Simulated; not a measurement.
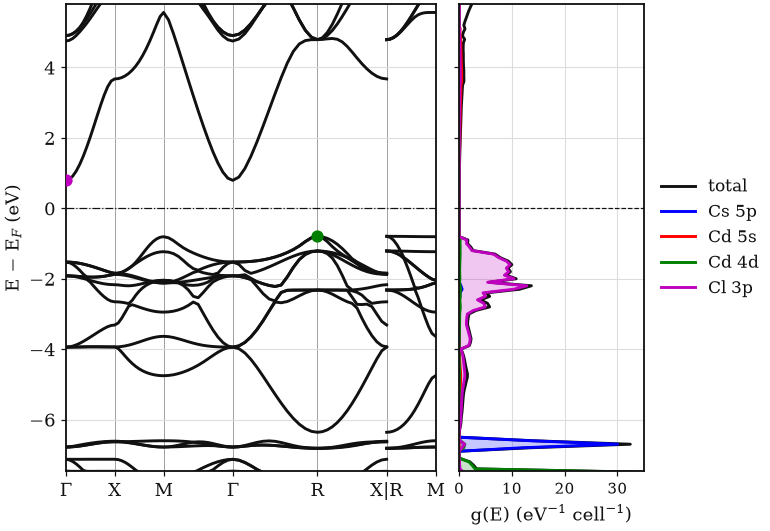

Band structure and density of states of CsCdCl₃, space group Pm-3m (No. 221), 5 atoms in the cell. DFT LDA, scalar-relativistic, plane waves, PAW, no spin polarisation, 6×6×6 k mesh, 420 eV cutoff, Gaussian smearing of 0.02 eV. Energies are counted from the Fermi level. The partial curves are projected on Löwdin-orthogonalised atomic shells; they sum to less than the total at higher energies, where shells without a projector contribute.

The material is gapped. The gap along this path is 1.59 eV and indirect, from the valence-band top at R to the conduction-band bottom at Γ; the smallest direct gap is 2.32 eV, at Γ. Two bands meet at the valence-band top at R: it is doubly degenerate (spin aside). The top valence band spans 1.0 eV and the lowest conduction band 4.8 eV. The direct gaps are 2.32 eV at Γ, 5.59 eV at R and 5.52 eV at X.

The LDA single point behind this (5 atoms in its input) needed 42 s (wall time) on one thread of Arm Neoverse V2, with a peak memory of 0.48 GiB. The host was shared with other jobs. The program was a development build.
